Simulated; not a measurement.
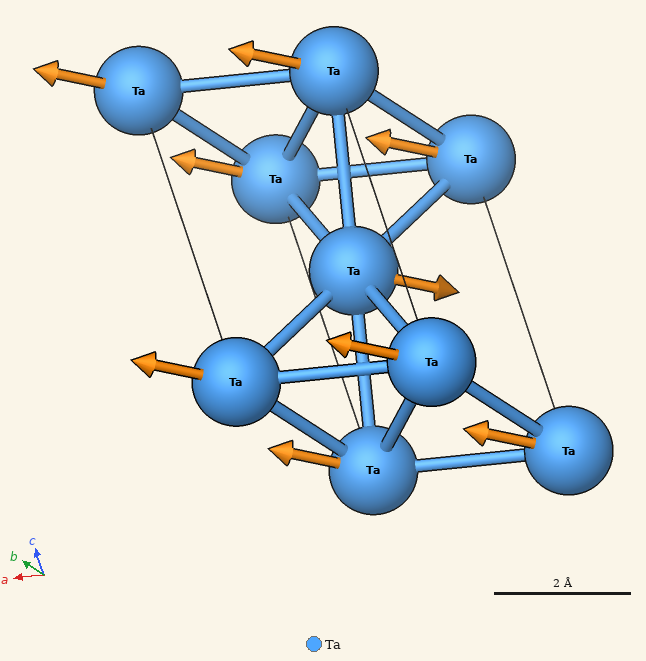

One vibrational mode of crystalline Ta at the zone centre of a doubled cell. The orange arrows are the displacements of the atoms (eigenvector over the root of the mass), of arbitrary overall length and sign. A ball-and-stick model of the cell of the calculation, seen from a free direction.

These are results of DFT PBEsol, scalar-relativistic, plane waves, PAW, not measurements.

Input
```yaml
crystal:
  lattice:
    - [0.0, -2.0877952336, -2.0877952336]
    - [-2.0877952336, 0.0, -2.0877952336]
    - [2.0877952336, 2.0877952336, -4.1755904672]
  atoms:
    - { symbol: Ta, position: [0.5, 0.5, 0.5] }
    - { symbol: Ta, position: [0.0, 0.0, 0.0] }
basis:
  ecutwfc: 420
kpoints:
  mp_grid: { grid: [24, 24, 24] }
hamiltonian:
  xc: pbesol
scf:
  occupations: { method: gaussian, width: 0.15 }
output:
  eigenvalues: true
phonons:
  method: fd
  supercell: [1, 1, 1]
  amplitude: 0.02
  eigenvectors: true
  dielectric: false
```

Run as
```bash
dft run input.yaml --threads 2 --pin off --max-ram 5120MiB --backend cpu --events-out ev --progress --plain --runs-dir out
```

Question: What mode is this, and where does it lie in the spectrum?

Answer: This is a doubly degenerate mode (one member of the set is drawn) at 36 cm⁻¹, the lowest level (the three translations aside). All motion is along [1 1 0] of the drawn cell; atoms of one kind move against one another, with no net shift of their sublattice. It changes sign from one half of the doubled cell to the other: it belongs to the zone boundary, q = (0, 0, 1/2) in the reciprocal vectors of the undoubled cell.

Timing: the PBEsol phonon run behind this needed 4.9 min (wall time) on 2 threads of AMD EPYC 7571, with a peak memory of 2.6 GiB. The host was shared with other jobs. The program was a development build.
